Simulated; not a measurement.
Single-point calculation, with input and output: TaN (part 3 of 3)

Continued. System: TaN (P-62m, 6 atoms in the cell). Method: DFT r2SCAN+U, scalar-relativistic, plane waves, PAW, Ueff = 2 eV on Ta atom 1 d; Ueff = 2 eV on Ta atom 2 d; Ueff = 2 eV on Ta atom 3 d, spin-polarised; cutoff 500 eV, 4×4×6 k-mesh, Gaussian smearing of 0.05 eV, collinear spins. The structure derives from an entry of the Crystallography Open Database. It belongs to a series of runs on one base structure; here: natural orbitals of the symmetric run, filled by rank.

Geometry of the input (Å; fractional positions):
```
5.1960  0.0000  0.0000
-2.5980  4.4999  0.0000
0.0000  0.0000  2.9110
Ta 0.3333  0.6667  0.5000
Ta 0.6667  0.3333  0.5000
Ta 0.0000  0.0000  0.0000
N  0.3928  0.0000  0.0000
N  0.6071  0.6071  0.0000
N  -0.0000  0.3928  0.0000
```

Output, continued:
```
--- Stress (GPa, compression-positive) ---
        1.938827       0.000000       0.000000
        0.000000       1.938794       0.000000
        0.000000       0.000000       2.946150
  P = ⅓ Tr σ = 2.2746 GPa (22.746 kbar)
--- Band table (eV; the first three rows and the last of 56) ---
  k-point 0 ↑: bands = ["-51.7353", "-51.6863", "-51.0651", "-17.8837", "-17.8837", "-17.5219", "-17.5219", "-17.3196", "-17.2078", "-17.0697", "-17.0697", "-16.4079", "0.4006", "3.1370", "3.1370", "10.1015", "12.9317", "12.9317", "13.0476", "13.8738", "13.8738", "14.6013", "14.6013", "15.1398", "16.2276", "17.7805", "18.9636", "18.9636", "20.7990", "20.7991", "21.6931", "21.9372", "21.9372", "22.5139", "23.3942", "23.3942"]
  k-point 1 ↑: bands = ["-51.7236", "-51.6755", "-51.0543", "-17.8459", "-17.8459", "-17.5469", "-17.4820", "-17.4820", "-17.4088", "-17.0668", "-17.0668", "-16.5919", "0.9026", "3.0170", "3.0170", "10.9924", "12.5392", "12.5392", "13.2247", "13.6712", "13.6712", "14.1890", "14.4153", "14.4153", "17.1599", "18.2576", "18.2576", "18.9784", "21.5626", "21.5626", "21.9982", "21.9982", "22.1420", "23.0347", "23.6619", "23.6619"]
  k-point 2 ↑: bands = ["-51.6989", "-51.6534", "-51.0327", "-17.9786", "-17.7946", "-17.7703", "-17.7703", "-17.3954", "-17.3954", "-17.0678", "-17.0678", "-16.9454", "2.0132", "2.7530", "2.7530", "11.4360", "11.9123", "11.9123", "12.8850", "12.8850", "12.9692", "14.6431", "14.6431", "14.7928", "17.4728", "17.4728", "19.8514", "21.6380", "21.6890", "21.6890", "22.2584", "22.2584", "23.3070", "23.5577", "23.5577", "24.2423"]
  k-point 27 ↓: bands = ["-51.6701", "-51.6560", "-51.0196", "-18.1355", "-18.0550", "-17.7867", "-17.6138", "-17.4773", "-17.3081", "-17.0887", "-17.0655", "-17.0520", "2.3099", "2.8227", "2.9554", "10.9447", "11.8010", "11.8898", "12.1807", "12.5521", "13.2971", "13.3273", "15.4398", "15.4903", "16.7724", "17.6644", "18.3414", "22.0559", "22.1134", "22.2974", "22.6432", "23.2809", "23.7871", "24.0533", "24.6381", "25.9426"]
Occupation matrices written to [file]
--- Löwdin populations: 6 sites ---
  site symbol       q [e]    m [muB]
     0     Ta     12.0598     0.0000
     1     Ta     12.0598     0.0000
     2     Ta     12.3141     0.0000
     3      N      5.7548     0.0000
     4      N      5.7548     0.0000
     5      N      5.7548     0.0000
  spilling = 0.005594 (of n_electrons = 54.000000)
--- Occupation matrices: 3 shells (run DFT+U table (all-electron-ortho-atomic); ε = 2.38e-3) ---
  Ta0 d_5D: site group C3h (-6)
  Ta0 d_5D up     Tr n = 1.8095  λ = 0.299 0.299 0.382 0.382 0.448  [2× xz 0.50 E''(1.00) | 2× x2-y2 0.50 E'(1.00) | z2 1.00 A'(1.00)]
  Ta0 d_5D dn     Tr n = 1.8094  λ = 0.299 0.299 0.382 0.382 0.448  [2× xz 0.50 E''(1.00) | 2× x2-y2 0.50 E'(1.00) | z2 1.00 A'(1.00)]
  specified occupation → Ta0 d_5D up: matrix, ‖Δ‖_F = 0.9511, Tr Δ = +0.1905, displaced = 1.0147, d_λ = 0.9511; orbital distance = 0.7071
  specified occupation → Ta0 d_5D dn: matrix, ‖Δ‖_F = 0.7750, Tr Δ = -1.7094, displaced = 0.8547, d_λ = 0.7750; orbital distance = 0.0000
  Ta1 d_5D: site group C3h (-6)
  Ta1 d_5D up     Tr n = 1.8095  λ = 0.299 0.299 0.382 0.382 0.448  [2× xz 0.50 E''(1.00) | 2× x2-y2 0.50 E'(1.00) | z2 1.00 A'(1.00)]
  Ta1 d_5D dn     Tr n = 1.8094  λ = 0.299 0.299 0.382 0.382 0.448  [2× xz 0.50 E''(1.00) | 2× x2-y2 0.50 E'(1.00) | z2 1.00 A'(1.00)]
  specified occupation → Ta1 d_5D up: matrix, ‖Δ‖_F = 0.9511, Tr Δ = +0.1905, displaced = 1.0147, d_λ = 0.9511; orbital distance = 0.7071
  specified occupation → Ta1 d_5D dn: matrix, ‖Δ‖_F = 0.7750, Tr Δ = -1.7094, displaced = 0.8547, d_λ = 0.7750; orbital distance = 0.0000
  Ta2 d_5D: site group D3h (-6m2)
  Ta2 d_5D up     Tr n = 1.8712  λ = 0.334 0.334 0.352 0.352 0.499  [2× x2-y2 0.50 E'(1.00) | 2× xz 0.50 E''(1.00) | z2 1.00 A1'(1.00)]
  Ta2 d_5D dn     Tr n = 1.8712  λ = 0.334 0.334 0.352 0.352 0.499  [2× x2-y2 0.50 E'(1.00) | 2× xz 0.50 E''(1.00) | z2 1.00 A1'(1.00)]
  specified occupation → Ta2 d_5D up: matrix, ‖Δ‖_F = 0.9548, Tr Δ = +0.1288, displaced = 1.0248, d_λ = 0.9548; orbital distance = 0.7071
  specified occupation → Ta2 d_5D dn: matrix, ‖Δ‖_F = 0.8045, Tr Δ = -1.7712, displaced = 0.8856, d_λ = 0.8045; orbital distance = 0.0000
  Tr n, λ and their labels are of the run-group-symmetrised matrices; stabiliser: 24 of 24 elements of G0×{1,Θ} (closed), max defect 3.7e-5 at τ = 5.0e-4
```

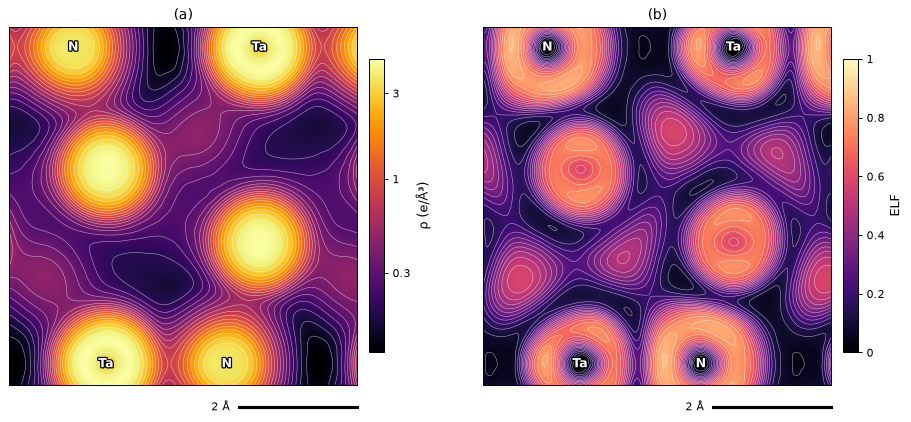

**Figure 1.** (a) valence electron density; (b) ELF on the (101) plane of the conventional cell. The section cuts through Ta and N sites. Ta–N (2.04 Å): ρ at the midpoint is about 0.87 e/Å³; the ELF is about 0.30 at the midpoint (no shared pair; the contact is polar). Away from the nuclei the density in this plane falls to 0.11 e/Å³ at its lowest. The strong features right at Ta lie inside the PAW spheres (semicore, d or f shells) and say nothing about bonding. The plotted fields are those of the smooth pseudo-waves, so they aren't physical inside the PAW spheres.

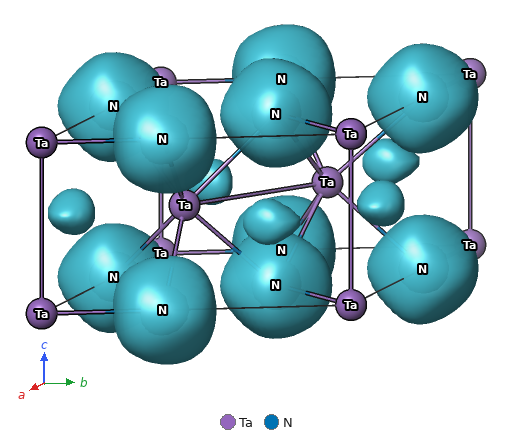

**Figure 2.** Isosurface of the electron localisation function at 0.65 (cyan), seen slightly off an axis. Only the valence region is drawn (cores and ρ < 0.01 e/Å³ removed). Sticks mark near contacts. The outline is the cell set on symmetry axes. Profiles from the grid: Ta–N (2.04 Å): the ELF is about 0.30 at the midpoint (no shared pair; the contact is polar). Ta–Ta (2.91 Å): the ELF is about 0.25 at the midpoint; no localised pair between them.

The run behind this (6 atoms in its input) took 17 s of wall time on 8 threads of Arm Neoverse V2, with a peak memory of 0.66 GiB. Launch command: `dft run input.yaml --threads 8 --pin off --max-ram 12288MiB --backend cpu --events-out ev --progress --plain --runs-dir out`. The host was shared with other jobs. The program was a development build.
